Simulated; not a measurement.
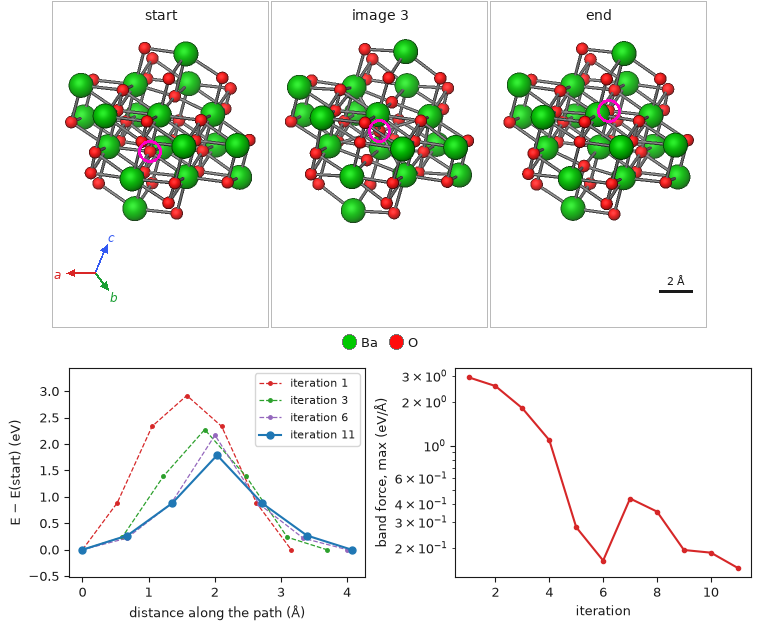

A nudged-elastic-band calculation for a defect cell of composition Ba$_{8}$O$_{15}$ with an O vacancy (23 atoms in the cell). Images are numbered from 0 (start) to 6 (end). The plot follows the band through its iterations. The picture is a ball-and-stick view of the atoms within 5.8 Å of the middle of the path, seen from a free direction. The moving atom is ringed, with any periodic copies. Bonds to atoms that aren't drawn are left out.

These are results of DFT PBEsol, scalar-relativistic, plane waves, PAW, not measurements. Set-up: plane-wave cutoff 420 eV; k-point mesh 4 × 4 × 4; Gaussian smearing 0.05 eV; 5 movable images; no climbing image; force threshold 0.05 eV/Å; iteration limit 60.

### How did the profile develop, and is the result final?

The result isn't final. The run hit its time limit after 11 iterations, unconverged. The largest component of the band force went from 2.9 to 0.15 eV/Å. The barrier read from it is provisional: over the last two iterations the highest image moved from 1.83 eV to 1.79 eV. The first iteration put the highest image at 2.92 eV. The barrier is about 1.79 eV in both directions, with image 3 at the top; the ends have the same energy.

Limits of the set-up: the periodic images lie only 7.5 Å apart, so the values are limited by the cell's size.

Cost: 29 min on 4 threads of Intel(R) Xeon(R) 6975P-C (Granite Rapids) (shared host), peak memory 5.7 GiB.
